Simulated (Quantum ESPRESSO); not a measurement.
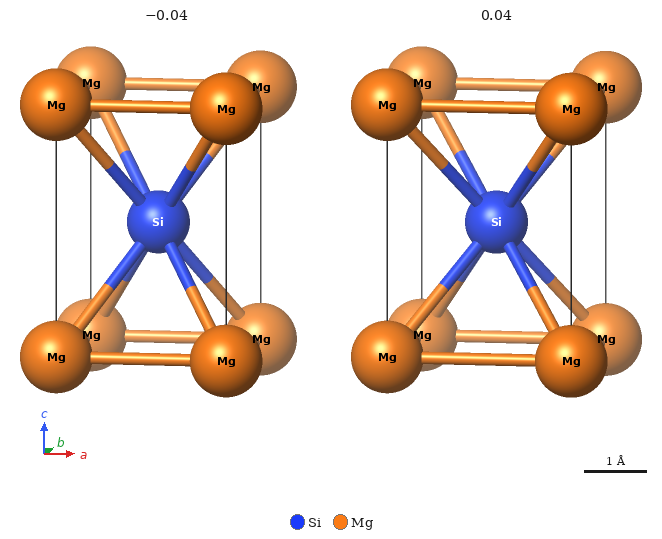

Solid MgSi (set up in Pmmm), held at several strains, with the atoms relaxed (per unit of the tabulated number the cell is strained by 1.0 along a). The picture shows the first and the last member. Style: ball-and-stick. Shown: the cell of the calculation, slightly off an axis.

Computed with Quantum ESPRESSO 7.5: PBEsol, GBRV 1.5 PBEsol. Set-up: plane-wave cutoff 612.3 eV; k-point mesh 9 × 9 × 7; occupations fermi-dirac; smearing width 0.05 eV; no spin polarisation.

| strain | energy (meV/atom) |
| --- | --- |
| −0.04 | 6.53 |
| −0.02 | ? |
| −0.01 | 0.90 |
| 0 | 0.00 |
| 0.01 | −0.27 |
| 0.02 | 0.03 |
| 0.04 | 2.87 |

Q: Fill in the missing row.

A: A parabola through three neighbouring rows (−0.04, −0.01, 0) gives, with Lagrange weights, (0.1667)(6.53) + (1.3333)(0.90) + (−0.5000)(0.00) = 2.29 meV/atom. The calculation gives 2.38 meV/atom. The estimate is 0.09 meV/atom too low. From the first member to the last: Mg–Mg 2.792 → 3.025 Å, Mg–Si 2.876 → 2.935 Å.

The whole series:

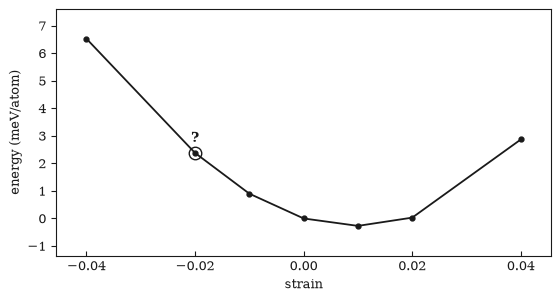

Whether another phase lies lower wasn't checked.

Time and hardware: 7 timed runs behind this (PBEsol relaxation; inputs of 2 atoms) took 10 to 14 s of wall time each (median 14 s), on 2 MPI ranks of AMD EPYC 7R43 (Zen 3). Launch command: `OMP_NUM_THREADS=1 mpirun -n 2 pw.x -nk 2 -in pw.in > pw.out`. The hosts were shared, so the times are rough.
